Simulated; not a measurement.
# Run report: Al₂Ru, geometry relaxation (part 1 of 2)

- system: Al₂Ru (3 atoms in the cell)
- method: DFT PBE, scalar-relativistic, plane waves, PAW, no spin polarisation

The structure derives from a Materials Project entry. It belongs to a series of runs on one base structure; here: relaxed under PBE. Figures and captions count atoms from 1; the log counts them from 0 in places.

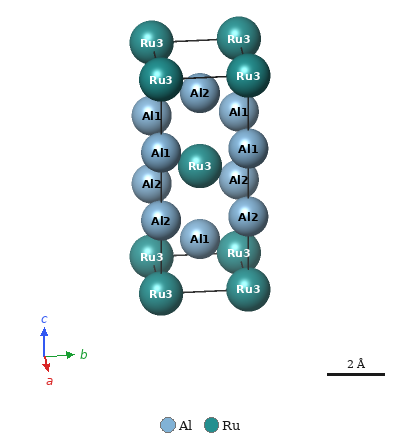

Figure 1. The input geometry (spheres-only view of the cell 2 times as large as that of the calculation, set on its symmetry axes, seen at an oblique angle; atoms are numbered from 1 in the order of the input). An atom can appear more than once, as a periodic image.

Key numbers:

| quantity | value |
| --- | --- |
| outcome | converged |
| space group (tolerance 0.01 Å) | I4/mmm (139) |
| electrons treated | 22 |
| free energy | −6955.6959 eV |
| Fermi energy | 13.626 eV |
| gap on the k-point mesh | none (metallic) |
| pressure | 0.00 GPa |
| final volume | 42.09 Å³ |
| largest force (length of the vector) at the end | under 0.001 eV/Å |
| final cell | a = 4.783 Å, b = 4.783 Å, c = 4.783 Å, α = 141.50°, β = 141.50°, γ = 55.58° |
| hardware | 1 thread of Arm Neoverse V1, 24 GiB of memory available, shared host |
| wall time | 2.4 min |
| peak memory | 0.55 GiB |

Results are sensitive to the k-point mesh.

The input:
```yaml
crystal:
  lattice:
    - [-1.5623910879, 1.5623910879, 4.2062690249]
    - [1.5623910879, -1.5623910879, 4.2062690249]
    - [1.5623910879, 1.5623910879, -4.2062690249]
  atoms:
    - { symbol: Al, position: [0.6589339485, 0.6589339485, 0.0] }
    - { symbol: Al, position: [0.3410660515, 0.3410660515, 0.0] }
    - { symbol: Ru, position: [0.0, 0.0, 0.0] }
basis:
  ecutwfc: 420
kpoints:
  mp_grid: { grid: [18, 18, 18] }
hamiltonian:
  xc: pbe
scf:
  occupations: { method: fermi_dirac, width: 0.15 }
output:
  forces: true
  stress: true
  eigenvalues: true
relax:
  adjacent_minimum: "off"
  f_tol: 0.001
  max_steps: 60
  cell: { stress_tol: 0.01 }
```

Command:
```bash
dft run input.yaml --threads 1 --pin off --max-ram 3072MiB --backend cpu --events-out ev --progress --plain --runs-dir out
```

Log:
```
basis.fft_grid_basis auto: the FFT boxes are laid along the combinations [[1, 0, 1], [0, 1, 1], [0, 0, 1]] of the cell's own vectors, 3.125, 3.125 and 4.751 Å long. The dense box has 24×24×32 points. Along the cell's own vectors, as sized, it would have 32×32×32, 1.78 times as many. Of the 16 symmetry operations that the crystal satisfies within crystal.symmetry.tolerance (time reversal apart; of a slab, those that keep its plane) the dense box along the cell's own vectors carries 16, and the one as laid loses 12 of those. basis.fft_grid_basis: typed keeps the cell's own vectors: state it where this run's energies or levels are differenced outside the engine with another run's, or held beside a run that keeps those vectors.
Engine: dft, aarch64-unknown-linux-gnu
Pseudopotentials: kind: paw
Pseudopotential: Al, paw, valence charge 3, recommended cutoff 420 eV (normal), Al.paw
Pseudopotential: Ru, paw, valence charge 16, recommended cutoff 420 eV (normal), Ru.paw
Functional definition: PBE
  parameter kappa = 0.804
  parameter beta = 0.06672455060314922
  exchange = pbe_x(kappa = kappa, mu = beta*pi^2/3)
  correlation = pbe_c(beta = beta)
Crystal: 3 atoms, lattice volume = 41.071 Å³
Basis set: ecut = 420 eV, 795 PW (Γ), FFT grids on a1+a3, a2+a3, a3, exchange–correlation on 48×48×64 points (8 copies of the dense FFT grid, shifted against one another)
Bands: 15, of which v1, the nominal top of the filled ones, is band 11 counted from 1 (10 counted from 0)
Symmetry: 16 space group operations
Space group: I4/mmm (ITA 139), of the structure as read, at distance tolerance 3.5e-5 Å
k-points: 480 of 5832
Non-local potential: Al, projectors of the file, l = 0: 2, l = 1: 2, l = 2: 1
Non-local potential: Ru, projectors of the file, l = 0: 3, l = 1: 2, l = 2: 2, l = 3: 1
PAW form: soft (Blöchl's): semilocal exchange-correlation on the pseudo side does not see the compensation charge
PAW one-centre angular grid: Al, 110 points (default); XC on 64 Gauss nodes
PAW one-centre angular grid: Ru, 590 points (default); XC on 64 Gauss nodes
Initial density: superposition of atomic densities (neutral atoms: chi_scale 0, normalization atom), corrected by the library's trained network
Initial wavefunctions: pseudopotential atomic-orbital guess
Functional: x = pbe(κ = 0.804, μ = 0.2195149727645171), c = pbe(β = 0.06672455060314922)
SCF iter   1: F=—  HF=-6955.683379 eV  |F-HF|=—  |Δ(HF+E_count)|=         —  Δρ=3.97e-3  dr2=8.16e-3  ethr=1.77e-3  ⟨swp⟩=5.1  Hψ=38011  notcnv=0
preconditioner: auto → Kerker (q_TF=auto, 2.459 Å⁻¹)  [metal: Δε(μ)=0.048 eV  Ē_g=7.322 eV  σ=0.150 eV  W_gap=0.08  n_scr=10 (ndim 8)  ℏωp=21.7 eV  f_vac=0.000  D(μ)=0.43/eV (n_scr^D=0)]
SCF iter   2: F=—  HF=-6955.682426 eV  |F-HF|=—  |Δ(HF+E_count)|=   9.53e-4  Δρ=2.12e-3  dr2=2.65e-3  ethr=3.71e-5  ⟨swp⟩=1.3  Hψ=11189  notcnv=0
SCF iter   3: F=—  HF=-6955.681897 eV  |F-HF|=—  |Δ(HF+E_count)|=   5.28e-4  Δρ=3.67e-4  dr2=6.79e-5  ethr=1.21e-5  ⟨swp⟩=2.1  Hψ=10972  notcnv=0
SCF iter   4: F=—  HF=-6955.681883 eV  |F-HF|=—  |Δ(HF+E_count)|=   1.38e-5  Δρ=6.44e-5  dr2=1.39e-6  ethr=3.08e-7  ⟨swp⟩=2.5  Hψ=10582  notcnv=0
iter 5 did not close the SCF: its close was put off for the readings that it lacked (scf_convergence_deferred on its scf_iter line)
SCF iter   5: F=-6955.681883 eV  HF=-6955.681883 eV  |F-HF|=5.41e-8  |Δ(HF+E_count)|=   2.44e-7  Δρ=1.78e-5  dr2=9.82e-8  ethr=6.34e-9  ⟨swp⟩=2.1  Hψ=10428  notcnv=0
SCF iter   6: F=-6955.681883 eV  HF=-6955.681883 eV  |F-HF|=5.25e-10  |Δ(HF+E_count)|=   8.18e-9  Δρ=3.00e-6  dr2=2.41e-9  ethr=4.46e-10  ⟨swp⟩=2.1  Hψ=26863  notcnv=0
SCF 1 converged in 6 iterations: F = -6955.681883 eV  dr2 = 2.41e-9
  greatest PAW one-centre occupation: 0.998 electrons in one spin orbital (limit 2), on the Ru atom at site 2 (counted from 0), in its partial waves of l = 0
relax step   1: F+E_penalty+E_count = -6955.68188312 eV  Δ(F+E_penalty+E_count) = +0.000e0 eV  max|allowed force component| = 1.018e-1 eV/Å  Δτ_max = 0.0000 Å  P = +4.429 GPa  Ω = 41.071 Å³  (6 SCF iters, dr2 threshold 1.00e-7 eV, accepted)
Crystal: 3 atoms, lattice volume = 42.261 Å³
Initial density: handed on by an earlier stage of this run
Initial wavefunctions: those handed on with the density
iter 1 solved again at ethr=4.83e-5 eV; its pass at ethr=3.10e-3 eV (dr2=1.06e-2 eV) is discarded
SCF iter   1: F=—  HF=-6955.696994 eV  |F-HF|=—  |Δ(HF+E_count)|=         —  Δρ=4.19e-3  dr2=1.19e-2  ethr=4.83e-5  ⟨swp⟩=1.0  Hψ=42599  notcnv=0
preconditioner: auto → Kerker (q_TF=auto, 2.447 Å⁻¹)  [metal: Δε(μ)=0.055 eV  Ē_g=7.148 eV  σ=0.150 eV  W_gap=0.09  n_scr=10 (ndim 8)  ℏωp=21.4 eV  f_vac=0.000  D(μ)=0.55/eV (n_scr^D=2)]
SCF iter   2: F=—  HF=-6955.695302 eV  |F-HF|=—  |Δ(HF+E_count)|=   1.69e-3  Δρ=1.88e-3  dr2=2.39e-3  ethr=4.83e-5  ⟨swp⟩=1.0  Hψ=7200  notcnv=0
SCF iter   3: F=—  HF=-6955.694935 eV  |F-HF|=—  |Δ(HF+E_count)|=   3.67e-4  Δρ=3.18e-4  dr2=2.84e-5  ethr=1.09e-5  ⟨swp⟩=2.3  Hψ=8851  notcnv=0
SCF iter   4: F=—  HF=-6955.694939 eV  |F-HF|=—  |Δ(HF+E_count)|=   3.73e-6  Δρ=5.41e-5  dr2=9.89e-7  ethr=1.29e-7  ⟨swp⟩=2.2  Hψ=11266  notcnv=0
iter 5 did not close the SCF: its close was put off for the readings that it lacked (scf_convergence_deferred on its scf_iter line)
SCF iter   5: F=-6955.694939 eV  HF=-6955.694939 eV  |F-HF|=1.07e-7  |Δ(HF+E_count)|=   6.49e-9  Δρ=1.66e-5  dr2=1.55e-7  ethr=4.50e-9  ⟨swp⟩=1.1  Hψ=7324  notcnv=0
SCF iter   6: F=-6955.694939 eV  HF=-6955.694939 eV  |F-HF|=1.38e-9  |Δ(HF+E_count)|=   1.86e-8  Δρ=3.25e-6  dr2=3.53e-9  ethr=7.05e-10  ⟨swp⟩=2.6  Hψ=23680  notcnv=0
SCF 2 converged in 6 iterations: F = -6955.694939 eV  dr2 = 3.53e-9
relax step   2: F+E_penalty+E_count = -6955.69493887 eV  Δ(F+E_penalty+E_count) = -1.306e-2 eV  max|allowed force component| = 2.595e-2 eV/Å  Δτ_max = 0.0001 Å  P = -0.652 GPa  Ω = 42.261 Å³  energy of the carried Pulay correction = -5.160e-4 eV  (6 SCF iters, dr2 threshold 3.00e-7 eV, accepted)
Crystal: 3 atoms, lattice volume = 42.096 Å³
iter 1 solved again at ethr=2.04e-6 eV; its pass at ethr=3.10e-3 eV (dr2=4.50e-4 eV) is discarded
SCF iter   1: F=—  HF=-6955.695494 eV  |F-HF|=—  |Δ(HF+E_count)|=         —  Δρ=7.43e-4  dr2=4.34e-4  ethr=2.04e-6  ⟨swp⟩=2.0  Hψ=35556  notcnv=0
preconditioner: auto → Kerker (q_TF=auto, 2.449 Å⁻¹)  [metal: Δε(μ)=0.006 eV  Ē_g=7.164 eV  σ=0.150 eV  W_gap=0.01  n_scr=10 (ndim 8)  ℏωp=21.4 eV  f_vac=0.000  D(μ)=0.49/eV (n_scr^D=0)]
SCF iter   2: F=—  HF=-6955.695439 eV  |F-HF|=—  |Δ(HF+E_count)|=   5.44e-5  Δρ=3.35e-4  dr2=9.84e-5  ethr=1.97e-6  ⟨swp⟩=1.0  Hψ=7200  notcnv=0
SCF iter   3: F=—  HF=-6955.695426 eV  |F-HF|=—  |Δ(HF+E_count)|=   1.33e-5  Δρ=5.84e-5  dr2=2.13e-6  ethr=4.47e-7  ⟨swp⟩=1.8  Hψ=8044  notcnv=0
iter 4 did not close the SCF: its close was put off for the readings that it lacked (scf_convergence_deferred on its scf_iter line)
SCF iter   4: F=-6955.695425 eV  HF=-6955.695425 eV  |F-HF|=7.11e-8  |Δ(HF+E_count)|=   3.35e-7  Δρ=1.22e-5  dr2=9.11e-8  ethr=9.67e-9  ⟨swp⟩=2.8  Hψ=12393  notcnv=0
iter 5 did not close the SCF: its close was put off for the readings that it lacked (scf_convergence_deferred on its scf_iter line)
SCF iter   5: F=-6955.695425 eV  HF=-6955.695425 eV  |F-HF|=8.06e-9  |Δ(HF+E_count)|=   1.53e-8  Δρ=4.73e-6  dr2=9.98e-9  ethr=4.14e-10  ⟨swp⟩=2.6  Hψ=11966  notcnv=0
SCF iter   6: F=-6955.695425 eV  HF=-6955.695425 eV  |F-HF|=1.08e-10  |Δ(HF+E_count)|=   2.06e-9  Δρ=6.62e-7  dr2=1.92e-10  ethr=4.54e-11  ⟨swp⟩=1.7  Hψ=21848  notcnv=0
SCF 3 converged in 6 iterations: F = -6955.695425 eV  dr2 = 1.92e-10
relax step   3: F+E_penalty+E_count = -6955.69542547 eV  Δ(F+E_penalty+E_count) = -4.866e-4 eV  max|allowed force component| = 8.791e-3 eV/Å  Δτ_max = 0.0017 Å  P = -0.030 GPa  Ω = 42.096 Å³  energy of the carried Pulay correction = -4.453e-4 eV  (6 SCF iters, dr2 threshold 3.00e-7 eV, accepted)
Crystal: 3 atoms, lattice volume = 42.084 Å³
iter 1 solved again at ethr=8.89e-8 eV; its pass at ethr=3.10e-3 eV (dr2=1.96e-5 eV) is discarded
SCF iter   1: F=—  HF=-6955.695445 eV  |F-HF|=—  |Δ(HF+E_count)|=         —  Δρ=1.40e-4  dr2=1.98e-5  ethr=8.89e-8  ⟨swp⟩=2.1  Hψ=39763  notcnv=0
preconditioner: auto → Kerker (q_TF=auto, 2.449 Å⁻¹)  [metal: Δε(μ)=0.028 eV  Ē_g=7.166 eV  σ=0.150 eV  W_gap=0.05  n_scr=10 (ndim 8)  ℏωp=21.4 eV  f_vac=0.000  D(μ)=0.50/eV (n_scr^D=0)]
SCF iter   2: F=—  HF=-6955.695446 eV  |F-HF|=—  |Δ(HF+E_count)|=   6.97e-7  Δρ=6.46e-5  dr2=5.21e-6  ethr=8.89e-8  ⟨swp⟩=1.0  Hψ=7200  notcnv=0
SCF iter   3: F=—  HF=-6955.695443 eV  |F-HF|=—  |Δ(HF+E_count)|=   2.52e-6  Δρ=1.59e-5  dr2=3.21e-7  ethr=2.37e-8  ⟨swp⟩=1.2  Hψ=7956  notcnv=0
iter 4 did not close the SCF: its close was put off for the readings that it lacked (scf_convergence_deferred on its scf_iter line)
SCF iter   4: F=-6955.695443 eV  HF=-6955.695443 eV  |F-HF|=5.97e-9  |Δ(HF+E_count)|=   1.14e-7  Δρ=3.44e-6  dr2=8.39e-9  ethr=1.46e-9  ⟨swp⟩=2.0  Hψ=8354  notcnv=0
iter 5 did not close the SCF: its close was put off for the readings that it lacked (scf_convergence_deferred on its scf_iter line)
SCF iter   5: F=-6955.695443 eV  HF=-6955.695443 eV  |F-HF|=4.59e-10  |Δ(HF+E_count)|=   3.44e-9  Δρ=1.16e-6  dr2=6.78e-10  ethr=3.81e-11  ⟨swp⟩=2.4  Hψ=11510  notcnv=0
SCF iter   6: F=-6955.695443 eV  HF=-6955.695443 eV  |F-HF|=0.00e0  |Δ(HF+E_count)|=  9.55e-11  Δρ=1.14e-7  dr2=3.53e-12  ethr=3.08e-12  ⟨swp⟩=2.0  Hψ=21150  notcnv=0
SCF 4 converged in 6 iterations: F = -6955.695443 eV  dr2 = 3.53e-12
relax step   4: F+E_penalty+E_count = -6955.69544316 eV  Δ(F+E_penalty+E_count) = -1.769e-5 eV  max|allowed force component| = 1.233e-3 eV/Å  Δτ_max = 0.0008 Å  P = +0.001 GPa  Ω = 42.084 Å³  energy of the carried Pulay correction = -4.403e-4 eV  (6 SCF iters, dr2 threshold 1.92e-8 eV, accepted)
iter 1 solved again at ethr=6.13e-9 eV; its pass at ethr=3.10e-3 eV (dr2=1.35e-6 eV) is discarded
SCF iter   1: F=—  HF=-6955.695444 eV  |F-HF|=—  |Δ(HF+E_count)|=         —  Δρ=4.43e-5  dr2=1.53e-6  ethr=6.13e-9  ⟨swp⟩=2.0  Hψ=40701  notcnv=0
preconditioner: auto → Kerker (q_TF=auto, 2.449 Å⁻¹)  [metal: Δε(μ)=0.027 eV  Ē_g=7.166 eV  σ=0.150 eV  W_gap=0.04  n_scr=10 (ndim 8)  ℏωp=21.4 eV  f_vac=0.000  D(μ)=0.50/eV (n_scr^D=0)]
SCF iter   2: F=—  HF=-6955.695445 eV  |F-HF|=—  |Δ(HF+E_count)|=   1.28e-6  Δρ=2.11e-5  dr2=4.23e-7  ethr=6.13e-9  ⟨swp⟩=1.0  Hψ=7326  notcnv=0
SCF iter   3: F=—  HF=-6955.695445 eV  |F-HF|=—  |Δ(HF+E_count)|=   1.03e-7  Δρ=5.19e-6  dr2=3.08e-8  ethr=1.92e-9  ⟨swp⟩=1.1  Hψ=7375  notcnv=0
iter 4 did not close the SCF: its close was put off for the readings that it lacked (scf_convergence_deferred on its scf_iter line)
SCF iter   4: F=-6955.695445 eV  HF=-6955.695445 eV  |F-HF|=8.13e-10  |Δ(HF+E_count)|=   9.92e-9  Δρ=1.43e-6  dr2=1.08e-9  ethr=1.40e-10  ⟨swp⟩=1.9  Hψ=9756  notcnv=0
iter 5 did not close the SCF: its close was put off for the readings that it lacked (scf_convergence_deferred on its scf_iter line)
SCF iter   5: F=-6955.695445 eV  HF=-6955.695445 eV  |F-HF|=1.82e-12  |Δ(HF+E_count)|=  4.04e-10  Δρ=2.95e-7  dr2=1.79e-11  ethr=4.92e-12  ⟨swp⟩=2.0  Hψ=11472  notcnv=0
SCF iter   6: F=-6955.695445 eV  HF=-6955.695445 eV  |F-HF|=1.82e-12  |Δ(HF+E_count)|=    0.00e0  Δρ=6.44e-8  dr2=1.43e-12  ethr=1.00e-12  ⟨swp⟩=1.7  Hψ=16700  notcnv=0
SCF 5 converged in 6 iterations: F = -6955.695445 eV  dr2 = 1.43e-12
relax step   5: F+E_penalty+E_count = -6955.69544514 eV  Δ(F+E_penalty+E_count) = -1.973e-6 eV  max|allowed force component| = 8.470e-6 eV/Å  Δτ_max = 0.0001 Å  P = +0.000 GPa  Ω = 42.084 Å³  energy of the carried Pulay correction = -4.404e-4 eV  (6 SCF iters, dr2 threshold 4.82e-9 eV, accepted)
Initial wavefunctions: pseudopotential atomic-orbital guess (no wavefunctions were taken with the density)
iter 1 solved again at ethr=4.76e-8 eV; its pass at ethr=3.10e-3 eV (dr2=1.05e-5 eV) is discarded
SCF iter   1: F=—  HF=-6955.695911 eV  |F-HF|=—  |Δ(HF+E_count)|=         —  Δρ=4.89e-5  dr2=1.32e-7  ethr=4.76e-8  ⟨swp⟩=3.0  Hψ=58640  notcnv=0
SCF iter   2: F=—  HF=-6955.695912 eV  |F-HF|=—  |Δ(HF+E_count)|=   1.52e-6  Δρ=2.51e-5  dr2=2.80e-8  ethr=6.01e-10  ⟨swp⟩=2.1  Hψ=10967  notcnv=0
SCF iter   3: F=—  HF=-6955.695912 eV  |F-HF|=—  |Δ(HF+E_count)|=   1.53e-7  Δρ=2.56e-6  dr2=3.85e-10  ethr=1.27e-10  ⟨swp⟩=2.6  Hψ=11879  notcnv=0
SCF iter   4: F=—  HF=-6955.695912 eV  |F-HF|=—  |Δ(HF+E_count)|=   1.48e-9  Δρ=2.46e-7  dr2=1.09e-11  ethr=1.75e-12  ⟨swp⟩=2.1  Hψ=11664  notcnv=0
iter 5 did not close the SCF: its close was put off for the readings that it lacked (scf_convergence_deferred on its scf_iter line)
SCF iter   5: F=-6955.695912 eV  HF=-6955.695912 eV  |F-HF|=1.82e-12  |Δ(HF+E_count)|=  5.46e-12  Δρ=4.28e-8  dr2=6.96e-13  ethr=1.00e-12  ⟨swp⟩=1.0  Hψ=7200  notcnv=0
iter 6 did not close the SCF: its close was put off for the readings that it lacked (scf_convergence_deferred on its scf_iter line)
SCF iter   6: F=-6955.695912 eV  HF=-6955.695912 eV  |F-HF|=1.82e-12  |Δ(HF+E_count)|=  1.82e-12  Δρ=7.53e-9  dr2=4.50e-14  ethr=1.00e-12  ⟨swp⟩=1.0  Hψ=7200  notcnv=0
iter 7 did not close the SCF: its close was put off for the readings that it lacked (scf_convergence_deferred on its scf_iter line)
SCF iter   7: F=-6955.695912 eV  HF=-6955.695912 eV  |F-HF|=1.82e-12  |Δ(HF+E_count)|=  1.82e-12  Δρ=1.68e-9  dr2=6.63e-16  ethr=1.00e-12  ⟨swp⟩=1.0  Hψ=7200  notcnv=0
iter 8 did not close the SCF: its close was put off for the readings that it lacked (scf_convergence_deferred on its scf_iter line)
SCF iter   8: F=-6955.695912 eV  HF=-6955.695912 eV  |F-HF|=1.82e-12  |Δ(HF+E_count)|=  3.64e-12  Δρ=4.56e-10  dr2=4.21e-17  ethr=1.00e-12  ⟨swp⟩=1.0  Hψ=7200  notcnv=0
SCF iter   9: F=-6955.695912 eV  HF=-6955.695912 eV  |F-HF|=1.82e-12  |Δ(HF+E_count)|=  3.64e-12  Δρ=1.71e-10  dr2=1.01e-17  ethr=1.00e-12  ⟨swp⟩=2.0  Hψ=17721  notcnv=0
SCF 6 converged in 9 iterations: F = -6955.695912 eV  dr2 = 1.01e-17
```
